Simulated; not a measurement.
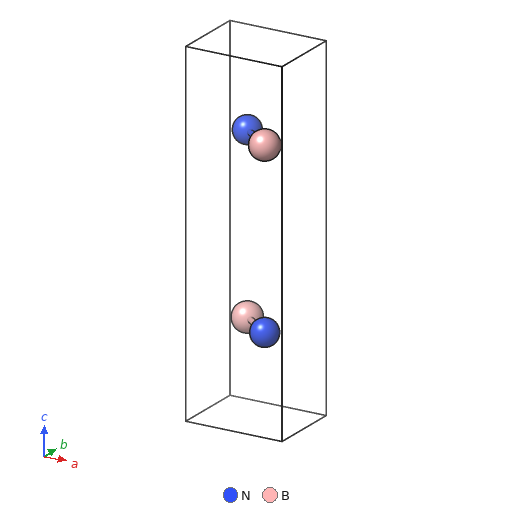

System: BN, space group P6_3/mmc (No. 194). The picture shows the conventional cell.

Starting cell:
```cif
data_structure
_symmetry_space_group_name_H-M 'P 1'
_symmetry_Int_Tables_number 1
_cell_length_a 2.4982
_cell_length_b 2.4982
_cell_length_c 6.6357
_cell_angle_alpha 90.000
_cell_angle_beta 90.000
_cell_angle_gamma 120.000
_cell_volume 35.87
loop_
_atom_site_label
_atom_site_type_symbol
_atom_site_fract_x
_atom_site_fract_y
_atom_site_fract_z
_atom_site_occupancy
N1 N 0.66667 0.33333 0.25000 1
N2 N 0.33333 0.66667 0.75000 1
B1 B 0.66667 0.33333 0.75000 1
B2 B 0.33333 0.66667 0.25000 1
```

Computed with an electronic-structure code: all-electron LAPW DFT, no spin polarisation; energies at scaled volumes of the given cell, shape and fractions fixed, counted from the fit's minimum, third-order Birch-Murnaghan fit. Level: PBE.

k mesh 12×12×4; occupations Fermi–Dirac; smearing width 0.05 eV; potentials all electron LAPW, scalar relativistic; program settings basis error eV/atom 0.001.

Describe the result: the energy and pressure against volume. The volume takes the values 8.4286, 8.6079, 8.7872, 8.9666, 9.1459, 9.3252, 9.5046 Å³/atom.

A third-order Birch–Murnaghan fit gives V0 = 9.15 Å³/atom, B0 = 236 GPa and B′ = 3.6. The energy is 47.89 meV/atom at volume 8.4286 Å³/atom and 9.41 meV/atom at 9.5046 Å³/atom; the lowest computed point is at volume 9.1459 Å³/atom (0.00 meV/atom), and no other minimum shows. The pressure falls from 22.57 GPa at volume 8.4286 Å³/atom to −8.33 GPa at 9.5046 Å³/atom, and changes sign near 9.15 Å³/atom.

| volume (Å³/atom) | energy (meV/atom) | pressure (GPa) |
| --- | --- | --- |
| 8.4286 | 47.89 | 22.57 |
| 8.6079 | 26.26 | 16.19 |
| 8.7872 | 11.46 | 10.36 |
| 8.9666 | 2.88 | 5.04 |
| 9.1459 | 0.00 | 0.18 |
| 9.3252 | 2.33 | −4.26 |
| 9.5046 | 9.41 | −8.33 |

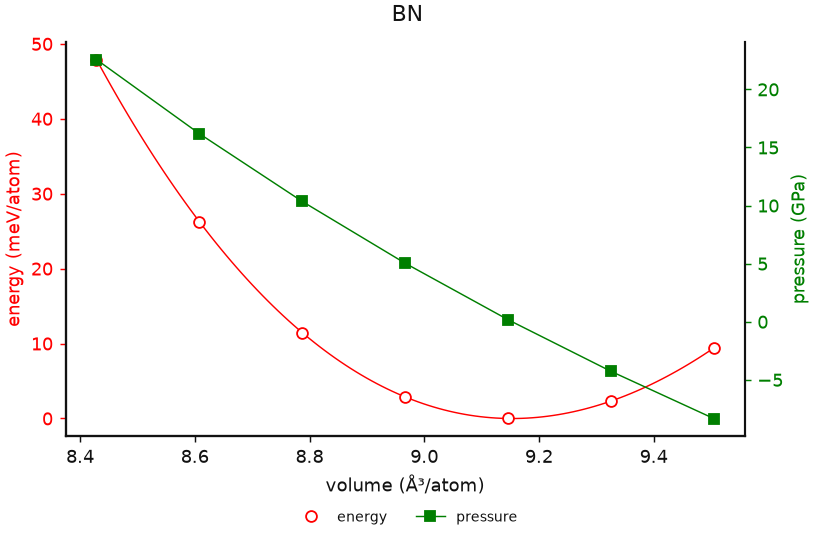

Caveats: the atomic fractions, and in a volume scan the shape, are frozen while scaling, which makes layered, chain and framework solids too stiff.

A run of the PBE equation of state behind this (4 atoms in its input) took 1.9 min (wall time) on 2 threads of Arm Neoverse N1. The host was shared, so the time is rough. The program was a development build.
